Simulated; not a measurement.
Given this structure:

```xyz
4
Lattice="4.6459 0.0000 0.0000 0.0000 4.6459 0.0000 0.0000 0.0000 6.0895" Properties=species:S:1:pos:R:3 pbc="T T T"
Cd    0.0000    0.0000    0.0000
Te    2.3229    0.0000    1.5224
Cd    2.3229    2.3229    3.0448
Te    0.0000    2.3229    4.5671
```

Work out the structure from the coordinates.

Answer. It has the composition CdTe. Space group: I-4m2 (No. 119). Lattice: body-centred tetragonal. It has 4 atoms to the cell (2 Cd, 2 Te). Cd is coordinated by four Te in a tetrahedral arrangement at 2.78 Å. Around each Te lie four Cd in a tetrahedral arrangement at 2.78 Å. The bonds build a three-dimensional framework.

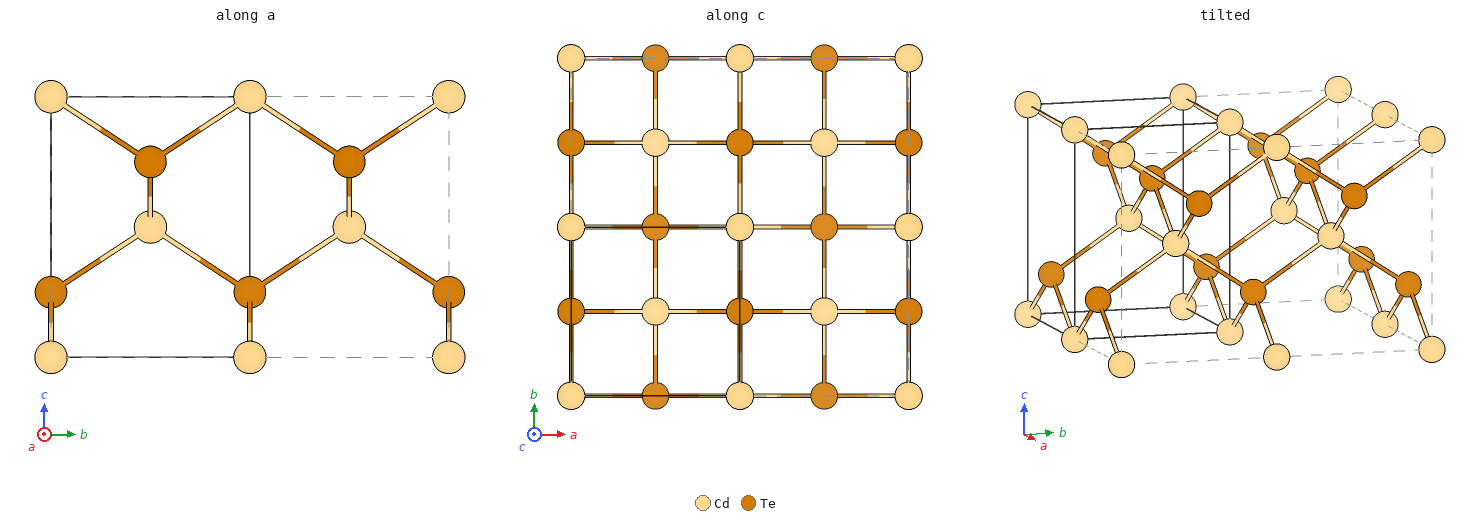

The structure above is drawn in ball-and-stick style and viewed along the a axis, along the c axis and slightly off an axis. The conventional unit cell (solid box) is repeated to 2×2×1 cells.

It goes back to a structure as deposited in the Crystallography Open Database. The cell was then strained or its atoms displaced on purpose. An electronic-structure calculation with the program was run on it.

The r2SCAN single point behind this (2 atoms in its input) took 16 s of wall time on one thread of AMD EPYC 7R43 (Zen 3), with a peak memory of 0.65 GiB. Command: `dft run input.yaml --threads 1 --pin off --max-ram 2560MiB --backend cpu --events-out ev --progress --plain --runs-dir out`. The host was shared with other jobs. The program was a development build.
